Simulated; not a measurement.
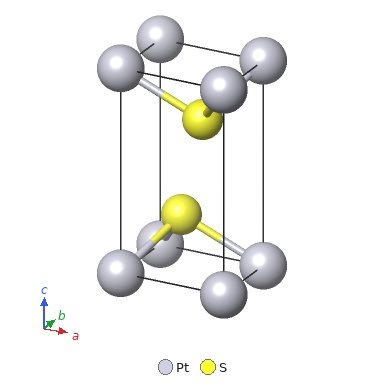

System: PtS₂, space group P-3m1 (No. 164). The picture shows the cell.

Starting cell:
```yaml
crystal:
  lattice:
    - [3.54320, 0.00000, 0.00000]
    - [-1.77160, 3.06850, 0.00000]
    - [0.00000, 0.00000, 5.03880]
  atoms:
    - { symbol: Pt, position: [0.00000, 0.00000, 0.00000] }
    - { symbol: S, position: [0.66667, 0.33333, 0.77300] }
    - { symbol: S, position: [0.33333, 0.66667, 0.22700] }
```

How it was computed, with an electronic-structure code: Born effective charges by linear response at the zone centre, in units of the proton charge, Cartesian axes of the given cell; plane-wave DFT, no spin polarisation. Level: PBEsol.

```csv
setting,value
k mesh,7×7×4
occupations,fixed
potentials,built-in PAW
wave cutoff,420 eV
density cutoff,1680 eV
program settings,"xc grid level 2, xc grid task dfpt_response"
```

Describe the result: the mean Born effective charge of each atom. The cases: Pt; S 1; S 2.

The largest in size is that of Pt, 1.68 e, and the charges add up to 0.00 e. Pt is the most anisotropic: its diagonal components run from −0.67 to 2.86 e.

```json
{"atom": "Pt", "mean Born effective charge (e)": "1.68", "Born charge xx (e)": "2.857", "Born charge zz (e)": "-0.668"}
{"atom": "S 1", "mean Born effective charge (e)": "-0.84", "Born charge xx (e)": "-1.429", "Born charge zz (e)": "0.334"}
{"atom": "S 2", "mean Born effective charge (e)": "-0.84", "Born charge xx (e)": "-1.429", "Born charge zz (e)": "0.334"}
```

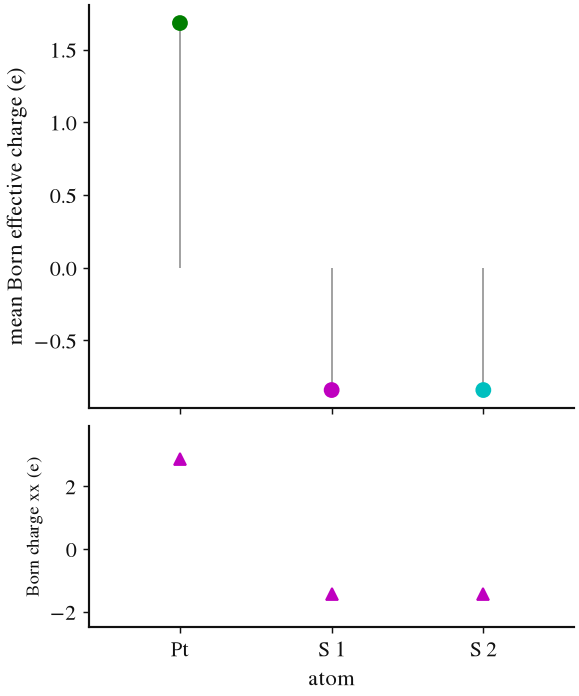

Limits of the calculation: spin-orbit coupling left out, heavy elements.

Timing: a run of the PBEsol phonon calculation behind this needed 83 s (wall time) on 2 threads of Arm Neoverse V1, with a peak memory of 1.3 GiB. Command: `dft run input.yaml --threads 2 --pin off --max-ram 5632MiB --backend cpu --events-out ev --progress --plain --runs-dir out`. The host was shared, so the time is rough. The program was a development build.
